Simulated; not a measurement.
**NiPtF₆: band-structure calculation (part 2 of 2)**

NiPtF₆ (R-3, 8 atoms in the cell); DFT with r2SCAN, PAW plane waves, spin-polarised; cutoff 500 eV, 5×5×5 k-mesh, cold smearing of 0.0437 eV, collinear spins. The structure derives from an entry of the Crystallography Open Database.

Geometry of the input (Å; fractional positions):
```
2.4424  1.4101  4.5181
-2.4424  1.4101  4.5181
0.0000  -2.8202  4.5181
Ni 0.5000  0.5000  0.5000
F  0.2420  0.6270  0.8820
F  0.8820  0.2420  0.6270
F  0.6270  0.8820  0.2420
F  0.7580  0.3730  0.1180
F  0.1180  0.7580  0.3730
F  0.3730  0.1180  0.7580
Pt 0.0000  0.0000  0.0000
```

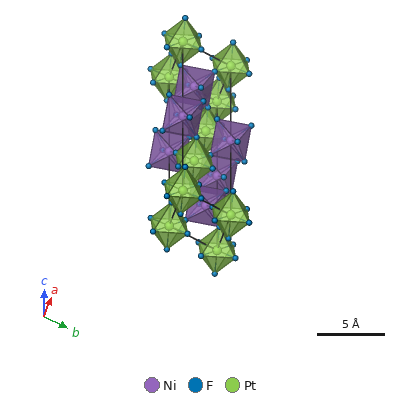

Figure 1. The input geometry (polyhedral view of the cell 3 times as large as that of the calculation, set on its symmetry axes, seen at an oblique angle; polyhedra are completed across the faces of the cell).

Log, continued:
```
k-points: 23 of 125
Non-local potential: Ni, projectors of the file, l = 0: 3, l = 1: 2, l = 2: 3, l = 3: 1
Non-local potential: F, projectors of the file, l = 0: 2, l = 1: 2, l = 2: 1
Non-local potential: Pt, projectors of the file, l = 0: 3, l = 1: 2, l = 2: 2, l = 3: 1
PAW form: soft (Blöchl's): semilocal exchange-correlation on the pseudo side does not see the compensation charge
PAW frozen core: Ni, regenerated for the run's functional (the file was generated under x = pbe(κ = 0.804, μ = 0.2195149727645171), c = pbe(β = 0.06672455060314922))
PAW frozen core: F, regenerated for the run's functional (the file was generated under x = pbe(κ = 0.804, μ = 0.2195149727645171), c = pbe(β = 0.06672455060314922))
PAW frozen core: Pt, regenerated for the run's functional (the file was generated under x = pbe(κ = 0.804, μ = 0.2195149727645171), c = pbe(β = 0.06672455060314922))
PAW one-centre angular grid: Ni, 590 points (default); XC on 160 Gauss nodes
PAW one-centre angular grid: F, 302 points (default); XC on 160 Gauss nodes
PAW one-centre angular grid: Pt, 590 points (default); XC on 160 Gauss nodes
Initial density: read from a saved state, or passed on in memory by an earlier SCF of this step, an earlier step, the calling program or the single point that the run made first
Initial wavefunctions: pseudopotential atomic-orbital guess
Functional: x = r2scan, c = r2scan; τ floored in thin density (d = 2e-4 eV/Å³)
iter 1 solved again at ethr=1.19e-4 eV; its pass at ethr=3.10e-3 eV (dr2=9.27e-2 eV) is discarded
SCF iter   1: F=—  HF=-23235.278843 eV  |F-HF|=—  |Δ(HF+E_count)|=         —  Δρ=3.13e-2 (↑1.70e-2 ↓3.13e-2)  dr2=9.26e-2  dr2_τ=1.99e-2  dr2_m=1.80e-1  M=2.000 μB ∫|m|=2.106 μB  β_m=0.30  ethr=1.19e-4  ⟨swp⟩=2.3  Hψ=11613  notcnv=0
preconditioner: auto → Resta (q_TF=auto, 2.648 Å⁻¹)  ε∞=4.0  [insulator: Δε(μ)=2.315 eV  Ē_g=17.575 eV  σ=0.044 eV  W_gap=1.00  n_scr=26 (ndim 8)  ℏωp=30.3 eV  f_vac=0.194  D(μ)=0.00/eV (n_scr^D=0)  ε∞_Penn≈4.0  vacuum switching on, ρ_ref=2.2e-2 e/Å³]
spin=Collinear: Resta preconditioning applied to the charge; magnetization (m = ρ↑ − ρ↓) channel mixes plain (no charge-response kernel on spin).
SCF iter   2: F=—  HF=-23236.732107 eV  |F-HF|=—  |Δ(HF+E_count)|=    1.45e0  S|Δr|=    0.00e0  Δρ=2.23e-2 (↑1.21e-2 ↓2.23e-2)  dr2=4.72e-2  dr2_τ=2.58e0  dr2_m=9.02e-2  M=2.000 μB ∫|m|=2.111 μB  β_m=0.65  ethr=1.19e-4  ⟨swp⟩=3.2  Hψ=4636  notcnv=0
SCF iter   3: F=—  HF=-23237.417494 eV  |F-HF|=—  |Δ(HF+E_count)|=   6.85e-1  S|Δr|=    0.00e0  Δρ=1.72e-3 (↑1.72e-3 ↓1.48e-3)  dr2=4.45e-3  dr2_τ=3.09e-4  dr2_m=2.80e-4  M=2.000 μB ∫|m|=2.085 μB  β_m=0.52  ethr=6.05e-5  ⟨swp⟩=3.4  Hψ=4890  notcnv=0
SCF iter   4: F=—  HF=-23237.417758 eV  |F-HF|=—  |Δ(HF+E_count)|=   2.64e-4  S|Δr|=    0.00e0  Δρ=7.67e-4 (↑7.67e-4 ↓7.65e-4)  dr2=6.47e-4  dr2_τ=6.08e-5  dr2_m=1.83e-4  M=2.000 μB ∫|m|=2.084 μB  β_m=0.69  ethr=5.70e-6  ⟨swp⟩=2.4  Hψ=4398  notcnv=0  defer=5
SCF iter   5: F=—  HF=-23237.418301 eV  |F-HF|=—  |Δ(HF+E_count)|=   5.43e-4  S|Δr|=    0.00e0  Δρ=4.05e-4 (↑3.83e-4 ↓4.05e-4)  dr2=1.65e-4  dr2_τ=9.84e-6  dr2_m=5.58e-5  M=2.000 μB ∫|m|=2.082 μB  β_m=0.85  ethr=8.30e-7  ⟨swp⟩=2.5  Hψ=3572  notcnv=0  defer=5
SCF iter   6: F=—  HF=-23237.418469 eV  |F-HF|=—  |Δ(HF+E_count)|=   1.68e-4  S|Δr|=    0.00e0  Δρ=2.73e-4 (↑2.73e-4 ↓2.26e-4)  dr2=1.54e-4  dr2_τ=4.48e-6  dr2_m=1.38e-5  M=2.000 μB ∫|m|=2.081 μB  β_m=0.75  ethr=2.12e-7  ⟨swp⟩=2.0  Hψ=4105  notcnv=0  defer=5
SCF iter   7: F=—  HF=-23237.418463 eV  |F-HF|=—  |Δ(HF+E_count)|=   6.19e-6  S|Δr|=    0.00e0  Δρ=9.87e-5 (↑9.87e-5 ↓8.92e-5)  dr2=1.69e-5  dr2_τ=5.76e-7  dr2_m=3.08e-6  M=2.000 μB ∫|m|=2.080 μB  β_m=0.87  ethr=1.98e-7  ⟨swp⟩=2.2  Hψ=3059  notcnv=0  defer=5
SCF iter   8: F=—  HF=-23237.418470 eV  |F-HF|=—  |Δ(HF+E_count)|=   6.95e-6  S|Δr|=    0.00e0  Δρ=2.54e-5 (↑1.81e-5 ↓2.54e-5)  dr2=8.49e-7  dr2_τ=3.16e-8  dr2_m=1.16e-7  M=2.000 μB ∫|m|=2.080 μB  β_m=0.90  ethr=2.16e-8  ⟨swp⟩=2.5  Hψ=3653  notcnv=0  defer=5
SCF iter   9: F=-23237.418471 eV  HF=-23237.418471 eV  |F-HF|=6.28e-8  |Δ(HF+E_count)|=   7.70e-7  S|Δr|=    0.00e0  Δρ=1.06e-5 (↑3.58e-6 ↓1.06e-5)  dr2=3.98e-8  dr2_τ=6.64e-10  dr2_m=2.17e-8  M=2.000 μB ∫|m|=2.080 μB  ethr=1.28e-10  ⟨swp⟩=7.2  Hψ=16164  notcnv=0
SCF 1 converged in 9 iterations: F = -23237.418471 eV  dr2 = 3.98e-8
  greatest PAW one-centre occupation: 1.003 electrons in one spin orbital (limit 2), on the Ni atom at site 0 (counted from 0), in its partial waves of l = 1
NSCF: frozen V_eff on 64 k-points
this state was not tested for a lower state beside it, because cold or Methfessel-Paxton smearing, or corrected tetrahedra, fill the levels in a way that the test cannot read (fill_not_monotonic; see scf.lower_state_search)
SCF converged after 9 iterations
Magnetization: 2.0000 μB (40.0000 up, 38.0000 down)
Absolute magnetization: 2.0795 μB (∫|ρ↑−ρ↓|, with the PAW one-centre terms)
Spin contamination: 0.0065 ħ² per cell (⟨S²⟩ above its minimum at these occupations)
Per-site moments (μB) at R_I (Å): [(1.6833236307559354, 0.8001872914467113), (0.03265652786514314, 0.7765259267844394), (0.032656527865143205, 0.7765259267844393), (0.03265652786514287, 0.7765259267844391), (0.03265652786514315, 0.7765259267844393), (0.032656527865143246, 0.7765259267844391), (0.0326565278651429, 0.7765259267844393), (0.04015285034490837, 0.7765259267844391)]
Free energy (F): -23237.418471 eV
Harris-Foulkes:  -23237.418471 eV  (|F-HF|=6.28e-8)
Internal energy: -23237.418471 eV  (E = F + TS)
E sigma→0 (E₀):  -23237.418471 eV
Fermi energy:    7.265133 eV
Step filling:    the computed levels leave a gap of 2.3082 eV = 52.8 smearing widths at the electron count; against every level under it full and every level over it empty, smearing changes F+E_penalty+E_count by +2.19e-308 meV and its σ→0 estimate by -2.01e-304 meV
--- Per-component energies (eV) ---
  E_band       = -1170.575776
  E_kinetic    = 2157.708842
  E_local      = -11079.315803  (includes V_loc(G=0)·N_el)
  E_nonlocal   = 1291.175316
  E_hartree    = 4398.618326
  E_xc         = -798.076544
  E_vxc        = -1138.997323  (∫ρ·V_xc dr)
  E_paw        = -12345.757398  (= ΣΔE_a)
  E_vpaw       = -1276.769714  (= ΣTr[D̂ρ^β])
  E_aug_tail   = 0.006843  (compensation charges beyond the density's cutoff)
  E_vtau       = 78.362594  (kinetic-family band-sum trace: ∫τ·v_τ [+ j·A + Jᵃ·Aᵃ] dr)
  E_ewald      = -6861.058141
  E_core_change = -0.719912  (= ΣΔE_core)
  E_smearing   = 0.000000  (= −TS)
  E_closure    = -0.000000  (closes the sum)
  Σ components = -23237.418471   (vs F -23237.418471, Δ=0.00e0)
--- Forces (eV/Å), atoms counted from 1 ---
  atom   1  Ni     0.00000000    -0.00000000     0.00000000
  atom   2  F      1.28574761    -0.27536108    -0.72623075
  atom   3  F     -0.40440411     1.25117063    -0.72623075
  atom   4  F     -0.88134350    -0.97580955    -0.72623075
  atom   5  F     -1.28574761     0.27536108     0.72623075
  atom   6  F      0.40440411    -1.25117063     0.72623075
  atom   7  F      0.88134350     0.97580955     0.72623075
  atom   8  Pt     0.00000000     0.00000000    -0.00000000
  max |Σ_I F_I| component: 3.33e-16 eV/Å
--- Stress (GPa, compression-positive) ---
       14.816304      -0.001252      -0.000000
        0.001252      14.816304       0.000000
        0.000000       0.000000      14.276207
  P = ⅓ Tr σ = 14.6363 GPa (146.363 kbar)
--- Band table (eV; the first three rows and the last of 46) ---
  k-point 0 ↑: bands = ["-101.9078", "-95.6670", "-60.8162", "-60.8001", "-60.8001", "-49.3225", "-49.2299", "-49.2299", "-19.2602", "-18.5477", "-18.5477", "-18.2914", "-18.1670", "-18.1670", "-2.2932", "-2.2932", "-2.1024", "-1.0058", "-0.8947", "-0.8947", "-0.0349", "-0.0349", "0.2428", "1.6808", "1.8818", "2.2382", "2.2382", "2.4119", "2.4119", "2.4860", "2.6385", "2.6385", "3.6164", "3.6164", "4.1118", "4.4409", "4.4409", "5.5912", "5.8022", "5.8022", "9.7547", "9.7547", "11.6746", "18.0695", "19.1626", "19.3733", "19.8402", "19.8402", "20.2499"]
  k-point 1 ↑: bands = ["-101.9078", "-95.6670", "-60.8162", "-60.8001", "-60.8001", "-49.3225", "-49.2299", "-49.2299", "-19.1716", "-18.5643", "-18.5507", "-18.2983", "-18.2357", "-18.1752", "-2.2204", "-2.2015", "-1.9489", "-0.9324", "-0.8631", "-0.7666", "-0.2200", "-0.0932", "0.0719", "1.5242", "1.7223", "1.8231", "2.1836", "2.2837", "2.3881", "2.4690", "2.5390", "2.6362", "3.9170", "4.0289", "4.3446", "4.6133", "4.6569", "5.4959", "5.6476", "5.6987", "9.5493", "9.6025", "12.3362", "18.0315", "18.3856", "18.9758", "19.2939", "19.8981", "20.3515"]
  k-point 2 ↑: bands = ["-101.9078", "-95.6670", "-60.8162", "-60.8001", "-60.8001", "-49.3225", "-49.2300", "-49.2299", "-18.9646", "-18.5868", "-18.5544", "-18.4857", "-18.2419", "-18.1863", "-2.1180", "-2.0288", "-1.6055", "-0.8653", "-0.6372", "-0.4868", "-0.3967", "-0.3090", "-0.1857", "0.7779", "1.1663", "1.3424", "2.2417", "2.3386", "2.4279", "2.4759", "2.5306", "2.6583", "4.4903", "4.5435", "4.6969", "4.9629", "5.0088", "5.2139", "5.2888", "5.4554", "9.1695", "9.3533", "13.9701", "16.0011", "18.2451", "18.7500", "19.2856", "19.6537", "20.5924"]
  k-point 22 ↓: bands = ["-98.6383", "-95.6205", "-57.7065", "-57.7065", "-57.6744", "-49.2634", "-49.1751", "-49.1750", "-18.8407", "-18.6305", "-18.4628", "-18.3526", "-18.1463", "-18.1048", "-2.2765", "-2.0300", "-1.3199", "-0.5169", "-0.4726", "-0.4213", "-0.0190", "0.2821", "0.4220", "1.2217", "1.4232", "1.5344", "1.9765", "2.0945", "2.3682", "2.5412", "2.5774", "2.6523", "5.1284", "5.2323", "5.3188", "5.6605", "5.7419", "5.8151", "8.8257", "9.0216", "9.7463", "9.8148", "14.6411", "15.4224", "18.2020", "19.2388", "19.4505", "20.9330", "21.0570"]
--- Löwdin populations: 8 sites ---
  site symbol       q [e]    m [muB]
     0     Ni     16.5829     1.6958
     1      F      7.5140     0.0414
     2      F      7.5140     0.0414
     3      F      7.5140     0.0414
     4      F      7.5140     0.0414
     5      F      7.5140     0.0414
     6      F      7.5140     0.0414
     7     Pt     16.0287     0.0486
  spilling = 0.003905 (of n_electrons = 78.000000)
--- Bader charges: 8 sites ---
  site symbol  charge [e]  shift [e]    m [muB]
     0     Ni      1.5468     0.0087     1.7352
     1      F     -0.6148     0.0044     0.0345
     2      F     -0.6148     0.0044     0.0345
     3      F     -0.6148     0.0044     0.0345
     4      F     -0.6148     0.0044     0.0345
     5      F     -0.6148     0.0044     0.0345
     6      F     -0.6148     0.0044     0.0345
     7     Pt      2.1422     0.0175     0.0581
  estimated error of the sums over rays = 1.7e-4 e
```

Summary:

- outcome: converged
- space group (tolerance 0.01 Å): R-3 (148)
- electrons treated: 78
- free energy: −23237.4185 eV
- Fermi energy: 7.265 eV
- gap on the k-point mesh: 2.31 eV
- net moment of the cell: 2.00 μB
- integrated absolute moment: 2.08 μB
- pressure: 14.64 GPa
- largest force (length of the vector): 1.502 eV/Å
- hardware: 1 thread of Arm Neoverse V1, 24 GiB of memory available, shared host
- wall time: 2.4 min
- peak memory: 0.85 GiB

Remarks:

The program warns: no lower state was ruled out; the structure was made exactly symmetric. Semilocal DFT without U tends to delocalise the d electrons of such compounds and to underestimate the gap. Spin–orbit coupling is left out, which matters for Pt. Gaps of Fe, Co and Ni magnets come out somewhat low on these PAW datasets. The cell is under a pressure of 14.6 GPa at this level, so it is not at its volume of zero pressure.
